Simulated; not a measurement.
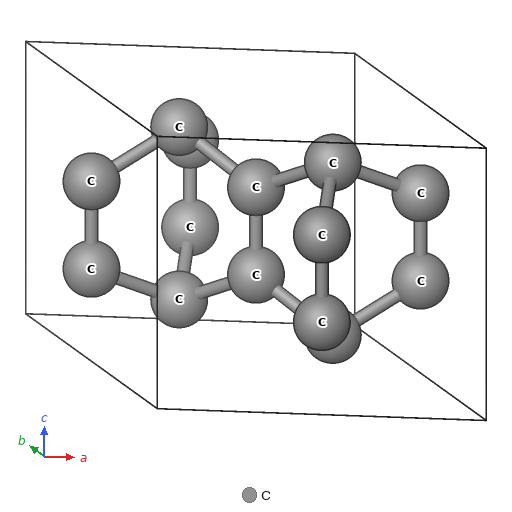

System: C, space group P6/mmm (No. 191). The picture shows the cell.

The given structure:
```yaml
crystal:
  lattice:
    - [4.77496, 0.00000, 0.00000]
    - [-2.38748, 4.13523, 0.00000]
    - [0.00000, 0.00000, 4.13198]
  atoms:
    - { symbol: C, position: [0.66667, 0.33333, 0.18346] }
    - { symbol: C, position: [0.33333, 0.66667, 0.18346] }
    - { symbol: C, position: [0.66667, 0.33333, 0.81654] }
    - { symbol: C, position: [0.33333, 0.66667, 0.81654] }
    - { symbol: C, position: [0.50000, 0.50000, 0.33953] }
    - { symbol: C, position: [0.00000, 0.50000, 0.33953] }
    - { symbol: C, position: [0.50000, 0.00000, 0.33953] }
    - { symbol: C, position: [0.50000, 0.50000, 0.66047] }
    - { symbol: C, position: [0.50000, 0.00000, 0.66047] }
    - { symbol: C, position: [0.00000, 0.50000, 0.66047] }
```

Computed with an electronic-structure code: homogeneous strain of a crystal along one Voigt pattern with engineering shear, fractional coordinates fixed, by plane-wave density functional theory with PAW datasets, free energies less that of the undisturbed cell, pressure positive in compression; scalar-relativistic. Level: LDA, no spin polarisation.

- wave cutoff: 420 eV
- k mesh: 12×12×10
- occupations: Gaussian
- smearing width: 0.15 eV
- k shift: (0, 0, 0) (mesh steps)
- start: relaxed
- strain pattern: (1, 0, 0, 0, 0, 0) (xx yy zz yz xz xy with engineering shear)

Describe the result: the energy change, tensile stress summed over the strain pattern and pressure against strain. The strain takes the values −0.1500, −0.1125, −0.0750, −0.0375, 0.0000, 0.0375, 0.0750, 0.1125, 0.1312, 0.1500.

The energy rises on both sides of the starting structure, which is therefore the lowest of these points. The energy change is 328 meV/atom at strain −0.1500 and 237 meV/atom at 0.1500; the lowest computed point is at strain 0.0000 (0 meV/atom), in a single well. The tensile stress summed over the strain pattern rises from −87 GPa at strain −0.1500 to 54 GPa at 0.1500, and changes sign near 0.000. The pressure falls from 52.8 GPa at strain −0.1500 to −22.9 GPa at 0.1500, and changes sign near 0.000. The slope of stress against strain at the start, which at zero pressure is the clamped-ion constant C11, is 515 GPa.

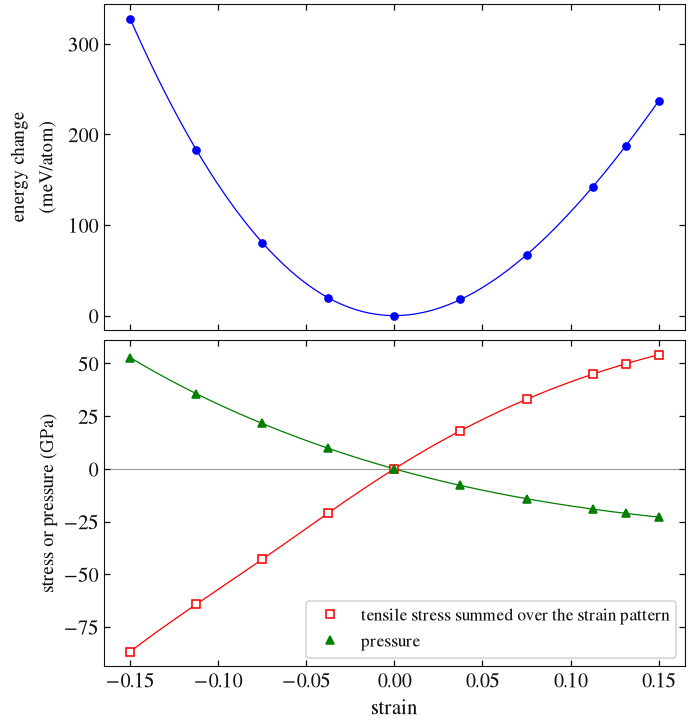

Cost: 10 of the runs behind this (LDA single point; inputs of 10 atoms) took 11 to 18 s of wall time each (median 16 s), on 2 threads of Arm Neoverse V2 or virtual AMD Turin (Zen 5). Launch command: `dft run input.yaml --threads 2 --pin off --max-ram 5120MiB --backend cpu --events-out ev --progress --plain --runs-dir out`. The hosts were shared, and the program was a development build.
